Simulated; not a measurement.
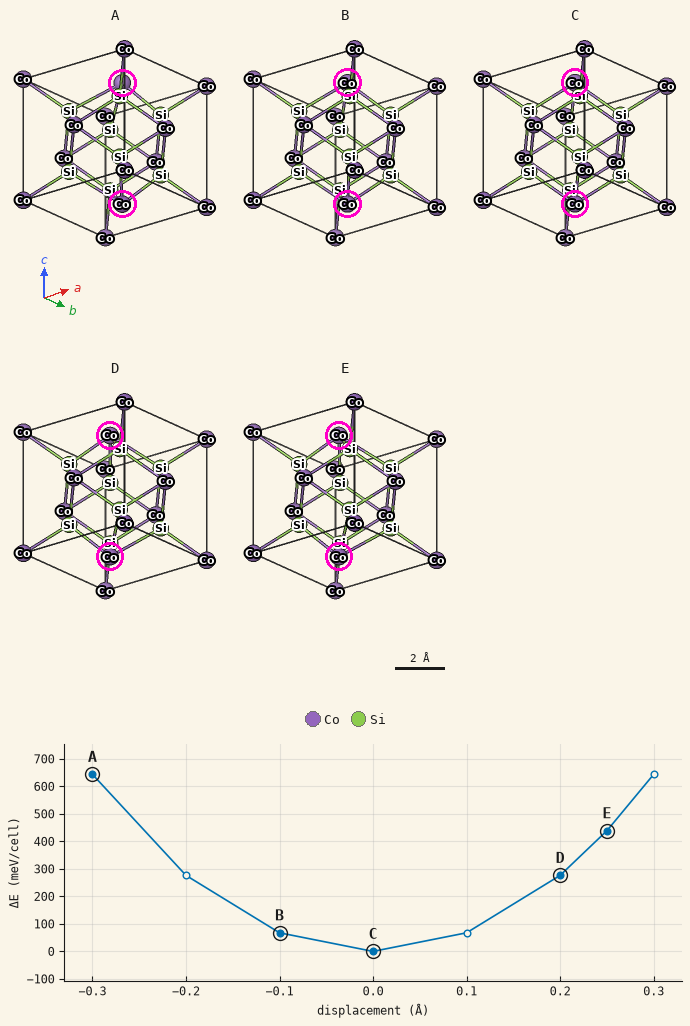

A crystal of CoSi$_{2}$ (Fm-3m): a Co atom (one in each cell of 12 atoms) is moved towards the nearest copy of atom 2 (Co) at 3.790 Å, all else fixed. The lettered frames are marked on the plot. Hollow markers are points alike by symmetry, not computed again. Style: ball-and-stick. Shown: the cell of the calculation, from a free direction. The ringed atoms are those of the scanned coordinate.

The calculation used DFT PBE, scalar-relativistic, plane waves, PAW. Settings: plane-wave cutoff 420 eV; k-point mesh 10 × 10 × 10; occupations gaussian; smearing width 0.15 eV; no spin polarisation. Energies (free energies at the smearing named) are counted from the relaxed crystal.

Question: What does the scan show?

Answer: The lowest computed point lies at the displacement 0.00 Å (0 meV/cell). A fit over the points gives a curvature at zero of about 14 eV/Å². The well is symmetric. At the highest point the shortest interatomic distance is 2.08 Å, against 2.32 Å in the reference. The distortion takes the space group from Fm-3m to Amm2.

Cost: 5 of the runs behind this (PBE single point; inputs of 12 atoms) needed 37 s to 2.3 min of wall time each (median 2.1 min), on one thread of AMD EPYC 7R43 (Zen 3). The hosts were shared, so the times are rough. The program was a development build.
